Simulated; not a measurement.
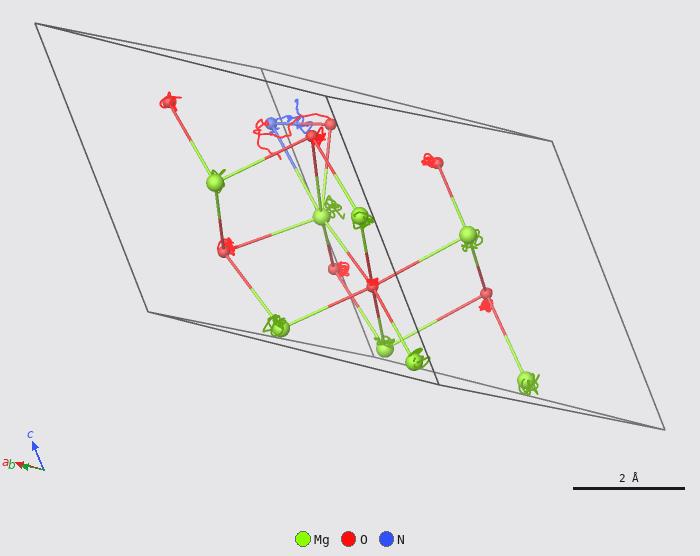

First-principles dynamics of MgO with an interstitial N (17 atoms in the cell), 450 fs long. It starts from the last geometry of an earlier run, with fresh velocities. Lines trace each atom's path, in the colour of its element; spheres stand at the starting positions. Seen from a free direction in the reduced simulation cell.

All numbers below come from DFT PBE-D3(BJ), scalar-relativistic, plane waves, PAW. Set-up: plane-wave cutoff 420 eV; k-point mesh 2 × 2 × 2; Fermi-Dirac smearing 0.05 eV; spin collinear; Nosé-Hoover thermostat (NVT); set temperature 840 K; time step 1.5 fs; thermostat time 200.0 fs.

> How do the atoms move?

In the second half of the run the atoms are, in the root-mean-square, this far from where they began (common drift taken out): N 0.66 Å, O 0.48 Å, Mg 0.24 Å. Against the typical shortest distance between atoms in the first frame, about 1.8 Å these are large excursions, but over 450 fs one can't yet tell strong vibration from the start of diffusion. The conserved quantity stays between −0.62 and 0.74 meV per atom of its start. A straight-line fit has a slope that amounts to −0.46 meV per atom over 450 fs (0.5 % of the mean kinetic energy), and the ripple about it is 1.4 % of the kinetic energy's fluctuation. With a drift under 2 % and a ripple under 7 %, the integration is accurate.

Limits of the set-up: the k-point mesh is coarse for a cell with partly filled bands; the periodic images lie only 5.7 Å apart, so the values are limited by the cell's size.

The run took 10 min on 2 threads of AMD EPYC 9R45 96-Core Processor (Zen 5), on a shared host, peak memory 0.88 GiB.

PAW datasets: the set soft_1.
